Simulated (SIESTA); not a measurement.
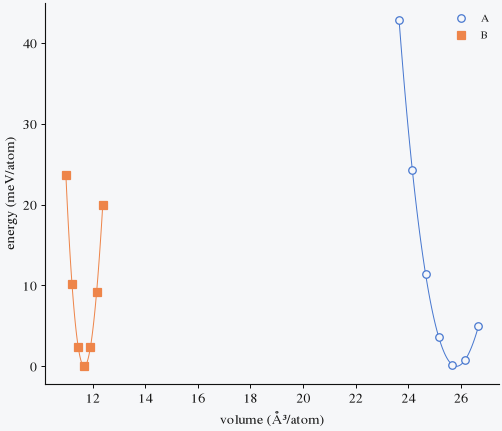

The figure compares two calculations of the energy against volume, each curve from its own zero. The first is for BP, space group F-43m (No. 216).

The cell holds 2 atoms.

Calculation (SIESTA 5.4.2): DFT in numerical atomic orbitals with pseudopotentials, no spin polarisation; energies at scaled volumes of the given cell, shape and fractions fixed, counted from the fit's minimum, third-order Birch-Murnaghan fit. Level: PBE with D3(BJ).

```tsv
setting	value
k mesh	10×10×10
occupations	Fermi–Dirac
smearing width	0.05 eV
potentials	PseudoDojo 0.4 standard NC
program settings	basis DZP, mesh cutoff 500 Ry
```

In the second, B is replaced by In on all its sites, which gives InP in the same structure.

Q: Which of A and B is the second calculation, and what did the change do?

A: A. The equilibrium volume rises from 11.68 to 25.84 Å³/atom (+121 %) and the bulk modulus falls from 165 to 62 GPa (−62 %).

V0 and the bulk modulus come from third-order Birch–Murnaghan fits.

Timing: of two timed runs behind this (PBE+D3(BJ) equation of state; inputs of 2 atoms), the shorter needed 3.7 min of wall time and the longer 5.1 min, on one thread of Arm Neoverse V1 or Arm Neoverse V2. The hosts were shared with other jobs.
